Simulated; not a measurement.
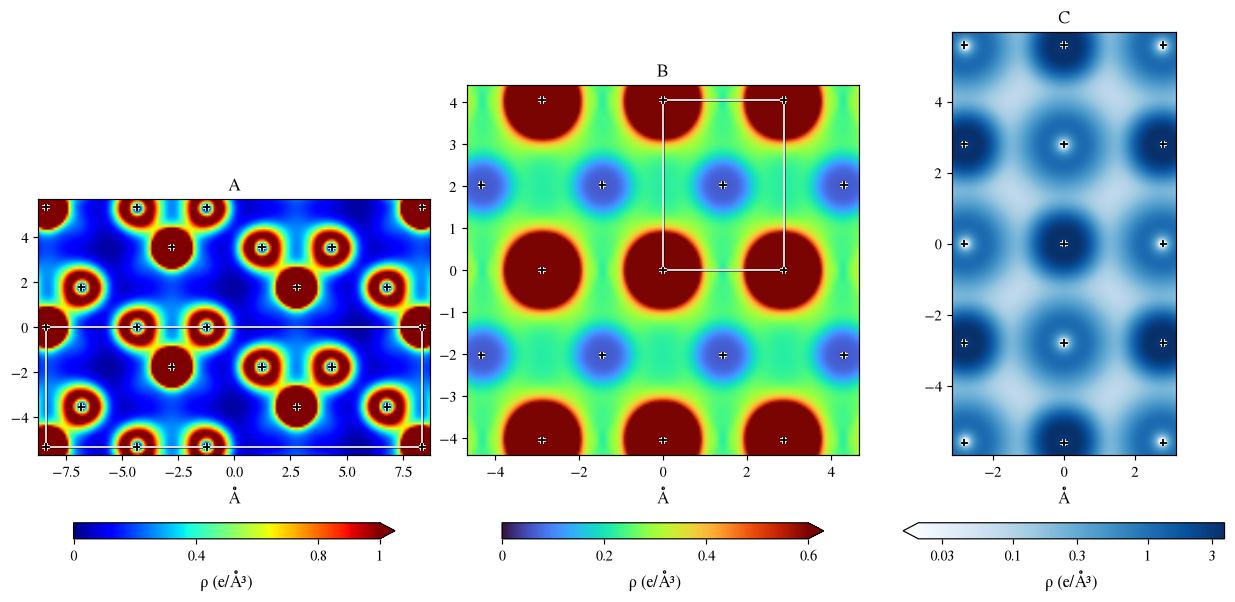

The valence electron density of 3 systems, each on a plane through atoms (crosses mark nuclei in the plane).

The calculation used Kohn-Sham DFT of a periodic cell, PBEsol, built-in PAW.

System 1: AlNi, the (101̄) plane of the conventional cell. Space group P4/mmm; the program warned that a starting moment wasn't kept; spin-polarised, but the moments vanished.

```xyz
2
Lattice="2.8810 0.0000 0.0000 0.0000 2.8810 0.0000 0.0000 0.0000 2.8522" Properties=species:S:1:pos:R:3 pbc="T T T"
Ni    1.4405    1.4405    1.4261
Al    0.0000    0.0000    0.0000
```

System 2: MoS₂, the (110) plane of the conventional cell. Space group R3m; computed pressure about 10 GPa in this cell.

```
CELL_PARAMETERS angstrom
3.07996 0.00000 0.00000
-1.53998 2.66733 0.00000
0.00000 0.00000 16.73711
ATOMIC_POSITIONS crystal
Mo 0.00000 0.00000 0.00001
Mo 0.66667 0.33333 0.33335
Mo 0.33333 0.66667 0.66668
S 0.33333 0.66667 0.09339
S 0.00000 0.00000 0.42673
S 0.66667 0.33333 0.76006
S 0.00000 0.00000 0.24026
S 0.66667 0.33333 0.57359
S 0.33333 0.66667 0.90693
```

System 3: YS, the (001) plane of the conventional cell. Space group Fm-3m; computed pressure about −6 GPa in this cell.

```
CELL_PARAMETERS angstrom
5.59492 0.00000 0.00000
0.00000 5.59492 0.00000
0.00000 0.00000 5.59492
ATOMIC_POSITIONS crystal
Y 0.50000 0.00000 0.00000
Y 0.00000 0.50000 0.00000
Y 0.00000 0.00000 0.50000
Y 0.50000 0.50000 0.50000
S 0.00000 0.00000 0.00000
S 0.50000 0.50000 0.00000
S 0.50000 0.00000 0.50000
S 0.00000 0.50000 0.50000
```

> Match each panel to its system.

Panel A is system 2, MoS₂: the plane holds Mo and S. Mo–S (2.36 Å): ρ at the midpoint is about 0.65 e/Å³. Panel B is system 1, AlNi: the plane holds Ni and Al. Al–Ni (2.49 Å): ρ at the midpoint is about 0.3 e/Å³. Panel C is system 3, YS: the plane holds Y and S. Y–S (2.80 Å): the density is about 0.24 e/Å³ at the midpoint.

Wall-clock times: PBEsol single point (2 atoms), 1 s on 2 threads of Arm Neoverse V1; PBEsol band structure (2 atoms), 3.9 s on 2 threads of Arm Neoverse V2; PBEsol cell relaxation (3 atoms), 32 s on 2 threads of Arm Neoverse V2. Launch command: `dft run input.yaml --threads 2 --pin off --max-ram 5632MiB --backend cpu --events-out ev --progress --plain --runs-dir out`. Each time covers all that its run computed. The hosts were shared with other jobs. The program was a development build.
